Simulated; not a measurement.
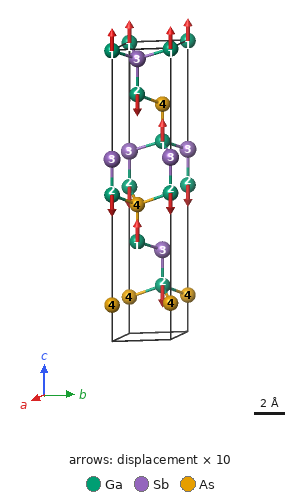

A relaxation of crystalline Ga2SbAs (a generated structure, set up in R3m) (coarse preliminary run). The starting structure is drawn; red arrows show the displacements (the part carried along by the change of the cell is left out), magnified 10 times.

A ball-and-stick model of the conventional cell (3 times the calculation's cell), seen slightly off an axis. Lengths and directions refer to the drawn axes.

Case: P → Sb on all its sites, cell and atoms relaxed.

Level of theory: DFT PBEsol, scalar-relativistic, plane waves, PAW.

Input file:
```yaml
crystal:
  lattice:
    - [2.0486726833, 1.1828017252, 6.6948731166]
    - [-2.0486726833, 1.1828017252, 6.6948731166]
    - [0.0, -2.3656034504, 6.6948731166]
  atoms:
    - { symbol: Ga, position: [0.9975033827, 0.9975033827, 0.9975033827] }
    - { symbol: Ga, position: [0.5025786389, 0.5025786389, 0.5025786389] }
    - { symbol: Sb, position: [0.6251109483, 0.6251109483, 0.6251109483] }
    - { symbol: As, position: [0.1248070201, 0.1248070201, 0.1248070201] }
basis:
  ecutwfc: 420
kpoints:
  mp_grid: { grid: [6, 6, 6] }
hamiltonian:
  xc: pbesol
scf:
  occupations: { method: gaussian, width: 0.1 }
output:
  forces: true
  stress: true
  eigenvalues: true
relax:
  adjacent_minimum: "off"
  f_tol: 0.05
  max_steps: 60
  cell: { stress_tol: 0.5 }
```

Run as
```bash
dft run input.yaml --threads 2 --pin off --max-ram 5120MiB --backend cpu --events-out ev --progress --plain --runs-dir out
```

### Which element moves most?

Gallium: up to 0.16 Å, against 0.01 Å for antimony.

### Describe the change and its energy.

The largest move relative to the cell is that of Ga1, 0.16 Å along +c. By element the largest moves are Ga 0.16 Å, Sb 0.01 Å. As stays in place. Cell: a = b 4.097 → 4.168 Å (+1.7 %), c 20.085 → 20.435 Å (+1.7 %). Volume +5.3 %. Among the contacts that change: Ga2–Sb3 2.461 → 2.648 Å, Ga1–As4 2.557 → 2.450 Å, Ga1–Sb3 2.492 → 2.592 Å, Ga2–As4 2.528 → 2.521 Å. Among the angles between lasting bonds that change: Ga1–Sb3–Ga1 110.6° → 107.0°, Sb3–Ga1–Sb3 110.6° → 107.0°, Ga1–Sb3–Ga2 108.3° → 111.8°. The space group stays R3m (No. 160). The energy falls by 81.7 meV per atom in 3 accepted moves (4 points after the start). The largest force component goes from 2 to 0.0088 eV/Å. The pressure goes from 4.38 to −0.02 GPa. The SCF was repeated once at an unchanged geometry on a basis and grid sized afresh for the cell, which shifted the energy by 0.3 meV per atom at most. The run took 48 s on 2 threads of Intel(R) Xeon(R) Processor @ 2.50GHz (Skylake/Cascade Lake) (shared host), peak memory 0.47 GiB.
